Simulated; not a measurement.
System: rocksalt CsI, space group Fm-3m, 2 atoms in the primitive cell, in a cell relaxed beforehand; cubic a = 7.638 Å. Here all lengths are changed by ±0.5 %, and the atoms are carried along without relaxing. Computed with an electronic-structure code: PBEsol, all-electron LAPW, no spin polarisation, no spin-orbit coupling, 6×6×6 k mesh.

Unstrained, the conduction levels that are followed lie 3.91 eV (Γ), 4.33 eV (X) and 5.87 eV (L) above the valence top at Γ.

> How will the band edges respond?

For each 1 % of strain: −58 meV at Γ, +47 meV at X and −47 meV at L. Over dlnV = 3 % that gives deformation potentials of −1.9 eV at Γ, +1.6 eV at X and −1.6 eV at L, against the valence top.

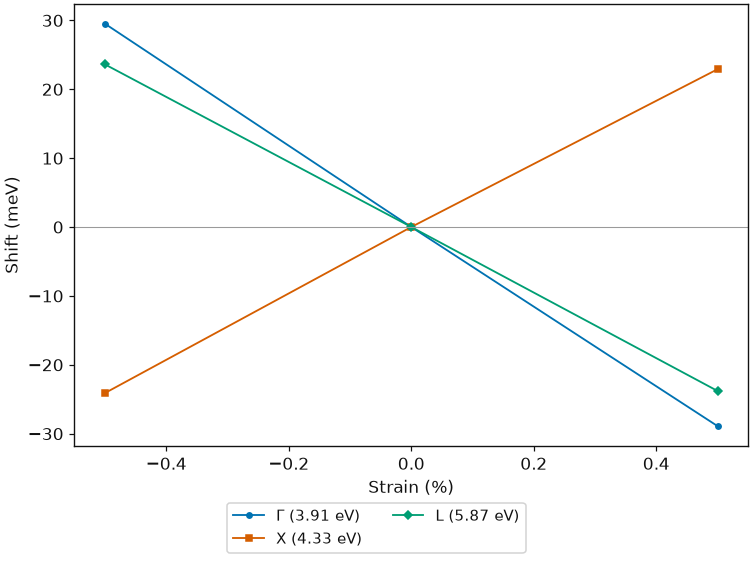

Shifts of the lowest conduction level at the points named, against the centre of the valence top at Γ (unstrained energies in the legend).

Spin-orbit coupling is left out, which matters for Cs and I. LDA, GGA and most meta-GGA functionals understate gaps. The usual form of CsI is CsCl-type.

Timing: 3 timed runs behind this (inputs of 2 atoms) needed 5.2 to 5.8 s of wall time each, on one thread of AMD EPYC 7B13 (Zen 3). The hosts were shared, so the times are rough. The program was a development build.
